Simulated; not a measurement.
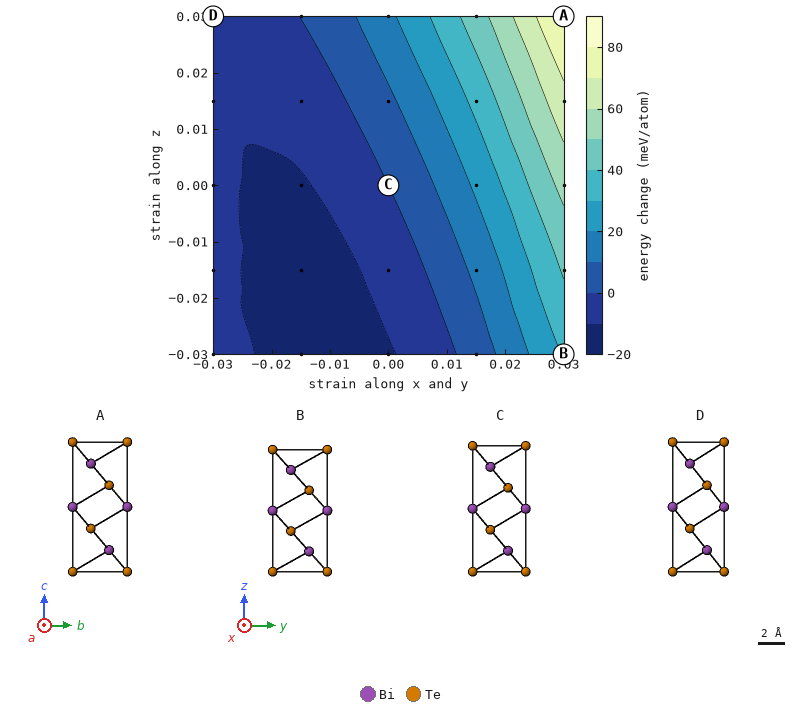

Energy scan for solid BiTe (R-3m), in which the cell is strained equally along x and y and separately along z, with the atoms kept at their fractional coordinates. x, y and z are the Cartesian axes of the input. The map is interpolated between the computed points (dots). The lettered frames are marked on it. A ball-and-stick model of the conventional cell (3 times the calculation's cell), seen along the a axis. Lengths and directions refer to the drawn axes.

Level of theory: DFT PBEsol, scalar-relativistic, plane waves, PAW. Set-up: plane-wave cutoff 420 eV; k-point mesh 12 × 12 × 12; occupations gaussian; smearing width 0.15 eV; no spin polarisation. Energies (free energies at the smearing named) are counted from the cell as listed in its source, which wasn't relaxed.

**Where is the lowest point of the map, and what else does it tell?**

In pairs of (strain along x and y; strain along z): the lowest computed point lies at (−0.015, −0.030) (−14.3 meV/atom), the highest at (0.030, 0.030) (81.7 meV/atom). It lies on the edge of the grid, so the true minimum may be outside the range scanned. The pressure runs from −5.6 GPa at (0.030, 0.030) to 2.5 GPa at (−0.030, −0.030). The frames lie at A (0.030, 0.030): 81.7 meV/atom, B (0.030, −0.030): 30.7 meV/atom, C (0.000, 0.000): 0.0 meV/atom, D (−0.030, 0.030): −7.0 meV/atom.

The computed points:

Rows: strain along x and y; columns: strain along z; values in meV/atom.

|  | −0.030 | −0.015 | 0.000 | 0.015 | 0.030 |
| --- | --- | --- | --- | --- | --- |
| −0.030 | −4.2 | −7.7 | −9.1 | −8.8 | −7.0 |
| −0.015 | −14.3 | −13.5 | −10.7 | −6.0 | 0.2 |
| 0.000 | −10.9 | −6.4 | 0.0 | 8.2 | 17.9 |
| 0.015 | 4.6 | 12.2 | 21.7 | 32.8 | 45.4 |
| 0.030 | 30.7 | 41.1 | 53.1 | 66.7 | 81.7 |

Time and hardware: 25 of the runs behind this (PBEsol single point; inputs of 2 atoms) took 23 to 41 s of wall time each (median 29 s), on one thread of Intel Xeon at 2.5 GHz (Skylake/Cascade Lake). Launch command: `dft run input.yaml --threads 1 --pin off --max-ram 2560MiB --backend cpu --events-out ev --progress --plain --runs-dir out`. The hosts were shared with other jobs. The program was a development build.
